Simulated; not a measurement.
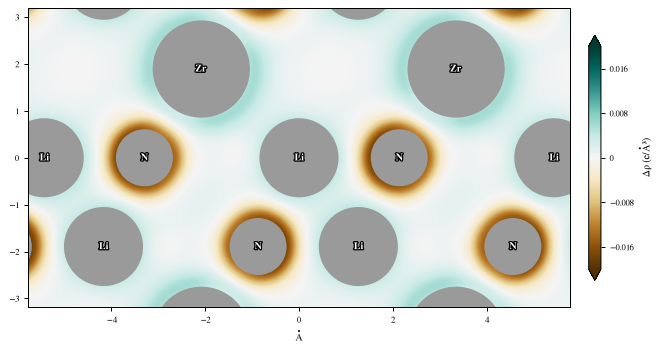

Li2ZrN2: difference of two self-consistent densities at the same geometry, ρ(LDA) − ρ(PBE), on the (110) plane of the conventional cell. Grey discs cover the cores, where the PAW densities can't be compared. Cores are masked to 0.8 Å (Li), 1.0 Å (Zr) and 0.6 Å (N).

Space group P-3m1. The cell comes from a database of computed structures, not from a measurement.

Both runs: unnamed code, scalar-relativistic, plane waves and PAW, same cutoff, k-points and PAW files (made with PBE).

```cif
data_structure
_symmetry_space_group_name_H-M 'P 1'
_symmetry_Int_Tables_number 1
_cell_length_a 3.2783
_cell_length_b 3.2783
_cell_length_c 5.4338
_cell_angle_alpha 90.000
_cell_angle_beta 90.000
_cell_angle_gamma 120.000
_cell_volume 50.57
loop_
_atom_site_label
_atom_site_type_symbol
_atom_site_fract_x
_atom_site_fract_y
_atom_site_fract_z
_atom_site_occupancy
Li1 Li 0.66667 0.33333 0.38357 1
Li2 Li 0.33333 0.66667 0.61643 1
Zr1 Zr 0.00000 0.00000 0.00000 1
N1 N 0.66667 0.33333 0.77690 1
N2 N 0.33333 0.66667 0.22310 1
```

### How does the change of level move the electrons?

Against PBE, and outside the masked cores, the largest gain lies at the edge of the masked core of Zr, and the largest loss lies at the edge of the masked core of N.
- Bader charges are Li +0.84, Zr +2.19 and N −1.93 e with PBE and Li +0.82, Zr +2.15 and N −1.90 e with LDA.
- At this volume the pressure is 2 GPa with PBE and −7 GPa with LDA.
- The gap on the mesh is 1.77 eV with PBE and 1.70 eV with LDA.

Of two timed runs behind this (inputs of 5 atoms), the shorter took 27 s of wall time and the longer 30 s, on 2 threads of Arm Neoverse N1. Launch command: `dft run input.yaml --threads 2 --pin off --max-ram 4096MiB --backend cpu --events-out ev --progress --plain --runs-dir out`. The hosts were shared, so the times are rough. The program was a development build.
